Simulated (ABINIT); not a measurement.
# Run report: CaC₂, geometry relaxation (part 1 of 4)

System: CaC₂ (I4/mmm, 3 atoms in the cell).
Method: Kohn-Sham DFT of a periodic cell, LDA, PseudoDojo NC SR LDA v0.4.1 standard, no spin polarisation (ABINIT 10.8.3).

The structure derives from a Materials Project entry.

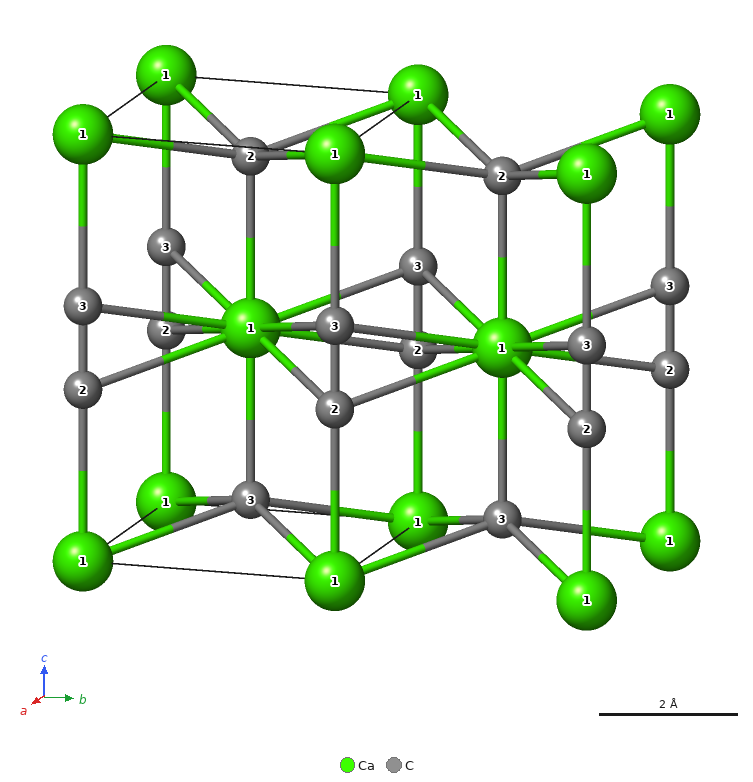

Fig. 1: The input geometry (ball-and-stick view of the cell 2 times as large as that of the calculation, set on its symmetry axes, repeated 1 × 2 × 1, seen slightly off an axis; atoms are numbered from 1 in the order of the input). An atom can appear more than once, as a periodic image. Near neighbours in the periodic cell (some may lie outside the picture): Ca has 10 C at 2.58 to 2.81 Å; C has 1 C at 1.25 Å and 5 Ca at 2.58 to 2.81 Å.

Key numbers:

- outcome: converged
- space group (tolerance 0.01 Å): I4/mmm (139)
- electrons treated: 18
- free energy: −1380.4141 eV
- Fermi energy: 4.019 eV
- gap on the k-point mesh: 0.86 eV
- pressure: 0.00 GPa
- final volume: 44.35 Å³
- largest force (length of the vector) at the end: under 0.001 eV/Å
- final cell: a = 4.113 Å, b = 4.113 Å, c = 4.113 Å, α = 125.61°, β = 125.61°, γ = 80.53°
- hardware: 4 threads of Arm Neoverse V1, 24 GiB of memory available, shared host
- wall time: 5.1 min (CPU time 20 min)
- peak memory: 0.4 GiB

Input file:
```
pp_dirpath "./"
pseudos "Ca.upf, C.upf"

acell 3*1.0
rprim
    -3.6552945961     3.6552945961     6.0511132689
     3.6552945961    -3.6552945961     6.0511132689
     3.6552945961     3.6552945961    -6.0511132689
ntypat 2
znucl 20 6
natom 3
typat 1 2 2
chkprim 0
chksymtnons 0
tolsym 1.0e-6
xred
            0.0            0.0            0.0
   0.4021072800   0.4021072800            0.0
   0.5978927200   0.5978927200            0.0

ecut 41.0
ecutsm 0.5

kptopt 1
ngkpt 8 8 8
nshiftk 1
shiftk 0.0 0.0 0.0

ixc 7

nband 13
occopt 3
tsmear 0.05 eV

nstep 80
tolvrs 1.0e-12

iomode 3
prteig 0
prtebands 0
prtwf 0
prtden 0

ionmov 2
optcell 2
ntime 50
tolmxf 2.0e-5
dilatmx 1.08
```

Launch command:
```bash
mpirun --bind-to none -np 4 abinit run.abi > log 2>&1
```

Output:
```
.Version 10.8.3 of ABINIT
 Symmetries : space group I4/m m m (#139); Bravais tI (body-center tetrag.)
================================================================================
 Values of the parameters that define the memory need of the present run
     intxc =       0    ionmov =       2      iscf =       7    lmnmax =       6
     lnmax =       6     mgfft =      50  mpssoang =       3    mqgrid =    3001
     natom =       3  nloc_mem =       1    nspden =       1   nspinor =       1
    nsppol =       1      nsym =      16    n1xccc =    2501    ntypat =       2
    occopt =       3   xclevel =       1
       mpw =        5131          nfft =      125000          nkpt =          59
================================================================================
================================================================================

--------------------------------------------------------------------------------
------------- Echo of variables that govern the present computation ------------
--------------------------------------------------------------------------------
 -outvars: echo values of preprocessed input variables --------
            acell      1.0000000000E+00  1.0000000000E+00  1.0000000000E+00 Bohr
              amu      4.00780000E+01  1.20110000E+01
          chkprim           0
      chksymtnons           0
          dilatmx      1.08000000E+00
             ecut      4.10000000E+01 Hartree
           ecutsm      5.00000000E-01 Hartree
           ionmov           2
                       outvar_i_n : Printing only first  50 k-points.
              ixc           7
                       outvar_i_n : Printing only first  50 k-points.
         kptrlatt        8    0    0      0    8    0      0    0    8
          kptrlen      5.84847135E+01
            natom           3
            nband          13
            ngfft          50      50      50
             nkpt          59
            nstep          80
             nsym          16
            ntime          50
           ntypat           2
                       prtocc : prtvol=0, do not print more k-points.
           occopt           3
          optcell           2
           prtden           0
        prtebands           0
           prteig           0
            prtwf           0
            rprim     -3.6552945961E+00  3.6552945961E+00  6.0511132689E+00
                       3.6552945961E+00 -3.6552945961E+00  6.0511132689E+00
                       3.6552945961E+00  3.6552945961E+00 -6.0511132689E+00
          spgroup         139
           tolmxf      2.00000000E-05
           tolsym      1.00000000E-06
           tolvrs      1.00000000E-12
           tsmear      1.83746611E-03 Hartree
            typat      1  2  2
                       outvars : Printing only first  50 k-points.
           xangst      0.0000000000E+00  0.0000000000E+00  0.0000000000E+00
                       3.8719148130E-17 -1.8986798674E-17  2.5751844822E+00
                       1.1344377451E-16 -8.4103773281E-17  3.8290379984E+00
            xcart      0.0000000000E+00  0.0000000000E+00  0.0000000000E+00
                       7.3168585795E-17 -3.5879849502E-17  4.8663933951E+00
                       2.1437766451E-16 -1.5893309766E-16  7.2358331427E+00
             xred      0.0000000000E+00  0.0000000000E+00  0.0000000000E+00
                       4.0210728000E-01  4.0210728000E-01  5.1006471999E-18
                       5.9789272000E-01  5.9789272000E-01  7.5841447788E-18
            znucl       20.00000    6.00000

================================================================================

 chkinp: Checking input parameters for consistency.

================================================================================
== DATASET  1 ==================================================================

--- !DatasetInfo
iteration_state: {dtset: 1, }
dimensions: {natom: 3, nkpt: 59, mband: 13, nsppol: 1, nspinor: 1, nspden: 1, mpw: 5131, }
cutoff_energies: {ecut:  41.0, pawecutdg:  -1.0, }
electrons: {nelect:   1.80000000E+01, charge:   0.00000000E+00, occopt:   3.00000000E+00, tsmear:   1.83746611E-03, }
meta: {optdriver: 0, ionmov: 2, optcell: 2, iscf: 7, paral_kgb: 0, }
...

 Exchange-correlation functional for the present dataset will be:
  LDA: Perdew-Wang 92 LSD fit to Ceperley-Alder data - ixc=7
  J.P.Perdew and Y.Wang, PRB 45, 13244 (1992)

 Real(R)+Recip(G) space primitive vectors, cartesian coordinates (Bohr,Bohr^-1):
 R(1)= -3.6552946  3.6552946  6.0511133  G(1)=  0.0000000  0.1367879  0.0826294
 R(2)=  3.6552946 -3.6552946  6.0511133  G(2)=  0.1367879  0.0000000  0.0826294
 R(3)=  3.6552946  3.6552946 -6.0511133  G(3)=  0.1367879  0.1367879  0.0000000
 Unit cell volume ucvol=  3.2340002E+02 bohr^3
 Angles (23,13,12)=  1.25317110E+02  1.25317110E+02  8.10134475E+01 degrees

 getcut: wavevector=  0.0000  0.0000  0.0000  ngfft=  50  50  50
         ecut(hartree)=     47.822   => boxcut(ratio)=   2.01913

--- Pseudopotential description ------------------------------------------------
- pspini: atom type   1  psp file is ./Ca.upf
  20.00000  10.00000  180309                  znucl, zion, pspdat
12 -1012 2 -1 1724                            pspcod,pspxc,lmax,lloc,mmax
     nproj     2     2     2

- pspini: atom type   2  psp file is ./C.upf
   6.00000   4.00000  180309                  znucl, zion, pspdat
12 -1012 1 -1 1234                            pspcod,pspxc,lmax,lloc,mmax
     nproj     2     2     0

   3.81893493E+02                                ecore*ucvol(ha*bohr**3)
--------------------------------------------------------------------------------

================================================================================

=== [ionmov= 2] Broyden-Fletcher-Goldfarb-Shanno method (forces)
================================================================================

--- Iteration: ( 1/50) Internal Cycle: (1/1)
--------------------------------------------------------------------------------

---SELF-CONSISTENT-FIELD CONVERGENCE--------------------------------------------

--- !BeginCycle
iteration_state: {dtset: 1, itime: 1, icycle: 1, }
solver: {iscf: 7, nstep: 80, nline: 4, wfoptalg: 0, }
tolerances: {tolvrs: 1.00E-12, }
...

     iter   Etot(hartree)      deltaE(h)  residm     vres2
 ETOT  1  -50.588559003878    -5.059E+01 8.485E-02 1.341E+03
 ETOT  2  -50.700276664449    -1.117E-01 2.999E-02 2.764E+02
 ETOT  3  -50.727019363495    -2.674E-02 4.552E-03 2.632E+00
 ETOT  4  -50.727321733081    -3.024E-04 4.737E-03 2.981E-02
 ETOT  5  -50.727324782755    -3.050E-06 1.333E-03 3.871E-03
 ETOT  6  -50.727325164970    -3.822E-07 2.118E-03 2.269E-05
 ETOT  7  -50.727325168764    -3.794E-09 1.278E-03 1.037E-06
 ETOT  8  -50.727325168879    -1.153E-10 1.332E-03 1.667E-07
 ETOT  9  -50.727325168890    -1.128E-11 1.230E-03 2.829E-08
 ETOT 10  -50.727325168893    -2.473E-12 1.026E-03 1.963E-10
 ETOT 11  -50.727325168890     2.203E-12 9.382E-04 1.329E-12
 ETOT 12  -50.727325168891    -1.421E-13 5.869E-04 1.110E-12
 ETOT 13  -50.727325168892    -1.499E-12 5.810E-04 9.171E-14

 At SCF step   13       vres2   =  9.17E-14 < tolvrs=  1.00E-12 =>converged.

 Cartesian components of stress tensor (hartree/bohr^3)
  sigma(1 1)=  1.37296109E-04  sigma(3 2)=  0.00000000E+00
  sigma(2 2)=  1.37296109E-04  sigma(3 1)=  0.00000000E+00
  sigma(3 3)=  1.54338927E-04  sigma(2 1)=  0.00000000E+00

--- !ResultsGS
iteration_state: {dtset: 1, itime: 1, icycle: 1, }
comment   : Summary of ground state results
lattice_vectors:
- [ -3.6552946,   3.6552946,   6.0511133, ]
- [  3.6552946,  -3.6552946,   6.0511133, ]
- [  3.6552946,   3.6552946,  -6.0511133, ]
lattice_lengths: [   7.95854,    7.95854,    7.95854, ]
lattice_angles: [125.317, 125.317,  81.013, ] # degrees, (23, 13, 12)
lattice_volume:   3.2340002E+02
convergence: {deltae: -1.499E-12, res2:  9.171E-14, residm:  5.810E-04, diffor: null, }
etotal    :  -5.07273252E+01
entropy   :   0.00000000E+00
fermie    :   1.30205048E-01
cartesian_stress_tensor: # hartree/bohr^3
- [  1.37296109E-04,   0.00000000E+00,   0.00000000E+00, ]
- [  0.00000000E+00,   1.37296109E-04,   0.00000000E+00, ]
- [  0.00000000E+00,   0.00000000E+00,   1.54338927E-04, ]
pressure_GPa:  -4.2065E+00
xred      :
- [  0.0000E+00,   0.0000E+00,   0.0000E+00, Ca]
- [  4.0211E-01,   4.0211E-01,   5.1006E-18,  C]
- [  5.9789E-01,   5.9789E-01,   7.5841E-18,  C]
cartesian_forces: # hartree/bohr
- [ -2.89120579E-19,  -0.00000000E+00,  -0.00000000E+00, ]
- [ -3.99309198E-19,  -1.10188619E-19,  -5.29147148E-03, ]
- [  6.88429777E-19,   1.10188619E-19,   5.29147148E-03, ]
force_length_stats: {min:   2.89120579E-19, max:   5.29147148E-03, mean:   3.52764766E-03, }
...

 Integrated electronic density in atomic spheres:
 ------------------------------------------------
 Atom  Sphere_radius  Integrated_density
    1        2.00000          7.56023821
    2        2.00000          4.20989265
    3        2.00000          4.20989265

---OUTPUT-----------------------------------------------------------------------

 Cartesian coordinates (xcart) [bohr]
  0.00000000000000E+00  0.00000000000000E+00  0.00000000000000E+00
  7.31685857950288E-17 -3.58798495021635E-17  4.86639339505858E+00
  2.14377664508396E-16 -1.58933097656724E-16  7.23583314274143E+00
 Reduced coordinates (xred)
  0.00000000000000E+00  0.00000000000000E+00  0.00000000000000E+00
  4.02107280000000E-01  4.02107280000000E-01  5.10064719990700E-18
  5.97892720000000E-01  5.97892720000000E-01  7.58414477875849E-18
 Cartesian forces (fcart) [Ha/bohr]; max,rms= 5.29147E-03 2.49442E-03 (free atoms)
 -2.89120579329468E-19 -0.00000000000000E+00 -0.00000000000000E+00
 -3.99309197892615E-19 -1.10188618563147E-19 -5.29147148265421E-03
  6.88429777222083E-19  1.10188618563147E-19  5.29147148265421E-03
 Gradient of E wrt nuclear positions in reduced coordinates (gred)
 -1.05682089124431E-18  1.05682089124431E-18  1.05682089124431E-18
  3.20192933006948E-02  3.20192933006948E-02 -3.20192933006948E-02
 -3.20192933006948E-02 -3.20192933006948E-02  3.20192933006948E-02
 Scale of Primitive Cell (acell) [bohr]
  1.00000000000000E+00  1.00000000000000E+00  1.00000000000000E+00
 Real space primitive translations (rprimd) [bohr]
 -3.65529459610000E+00  3.65529459610000E+00  6.05111326890000E+00
  3.65529459610000E+00 -3.65529459610000E+00  6.05111326890000E+00
  3.65529459610000E+00  3.65529459610000E+00 -6.05111326890000E+00
 Unitary Cell Volume (ucvol) [Bohr^3]=  3.23400020077865E+02
 Angles (23,13,12)= [degrees]
  1.25317110350496E+02  1.25317110350496E+02  8.10134475242588E+01
 Lengths [Bohr]
  7.95853811711758E+00  7.95853811711758E+00  7.95853811711758E+00
 Stress tensor in cartesian coordinates (strten) [Ha/bohr^3]
  1.37296108954589E-04  0.00000000000000E+00  0.00000000000000E+00
  0.00000000000000E+00  1.37296108954590E-04  0.00000000000000E+00
  0.00000000000000E+00  0.00000000000000E+00  1.54338927341073E-04
 Total energy (etotal) [Ha]= -5.07273251688921E+01

--- Iteration: ( 2/50) Internal Cycle: (1/1)
--------------------------------------------------------------------------------

---SELF-CONSISTENT-FIELD CONVERGENCE--------------------------------------------

--- !BeginCycle
iteration_state: {dtset: 1, itime: 2, icycle: 1, }
solver: {iscf: 7, nstep: 80, nline: 4, wfoptalg: 0, }
tolerances: {tolvrs: 1.00E-12, }
...

     iter   Etot(hartree)      deltaE(h)  residm     vres2
 ETOT  1  -50.727446682510    -5.073E+01 6.497E+00 8.369E+00
 ETOT  2  -50.727908591487    -4.619E-04 2.370E+01 2.644E-01
 ETOT  3  -50.727922446311    -1.385E-05 8.486E-01 4.258E-02
 ETOT  4  -50.727924874536    -2.428E-06 1.003E+00 1.492E-03
 ETOT  5  -50.727924974792    -1.003E-07 4.665E-02 3.473E-04
 ETOT  6  -50.727925002431    -2.764E-08 2.793E-01 5.935E-06
 ETOT  7  -50.727925002852    -4.212E-10 2.196E-02 1.496E-07
 ETOT  8  -50.727925002864    -1.153E-11 5.956E-02 6.797E-09
 ETOT  9  -50.727925002868    -4.057E-12 5.358E-02 1.152E-10
 ETOT 10  -50.727925002864     4.114E-12 3.460E-02 3.337E-12
 ETOT 11  -50.727925002865    -1.180E-12 6.989E-02 2.671E-14

 At SCF step   11       vres2   =  2.67E-14 < tolvrs=  1.00E-12 =>converged.

 Cartesian components of stress tensor (hartree/bohr^3)
  sigma(1 1)=  1.19564039E-04  sigma(3 2)=  0.00000000E+00
  sigma(2 2)=  1.19564039E-04  sigma(3 1)=  0.00000000E+00
  sigma(3 3)=  1.22322027E-04  sigma(2 1)=  0.00000000E+00
```
